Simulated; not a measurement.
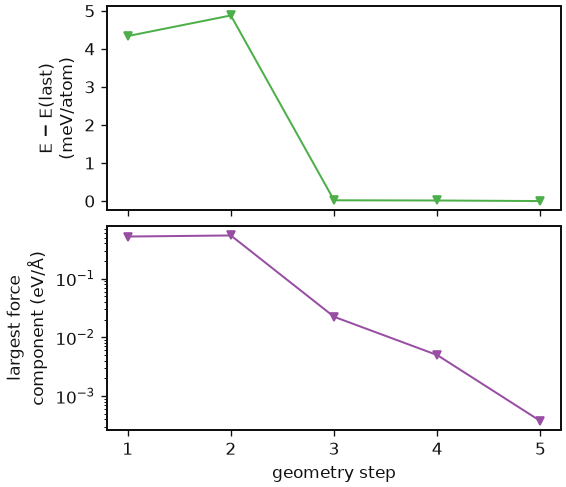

History of a geometry optimisation. The run: MoSe₂ (R3m, 3 atoms in the cell; volume × 0.88, shape and atoms relaxed), by DFT PBE+D3(BJ), scalar-relativistic, plane waves, PAW; cutoff 420 eV, 9×9×9 k-mesh, Gaussian smearing of 0.02 eV. The volume is held, while cell shape and atoms may move. A closing SCF on a freshly chosen basis isn't drawn.

The optimisation met its thresholds at geometry 5, counting the start as the first. The energy fell by about 4.3 meV/atom from the first step to the last. Step 2 went uphill and was rejected by the line search. The largest force component goes from about 0.52 eV/Å at the start to 4 × 10⁻⁴ eV/Å at the end.

Run time: the PBE+D3(BJ) fixed-volume relaxation behind this (3 atoms in its input) took 53 s of wall time on one thread of Arm Neoverse V2. The host was shared, and the program was a development build.
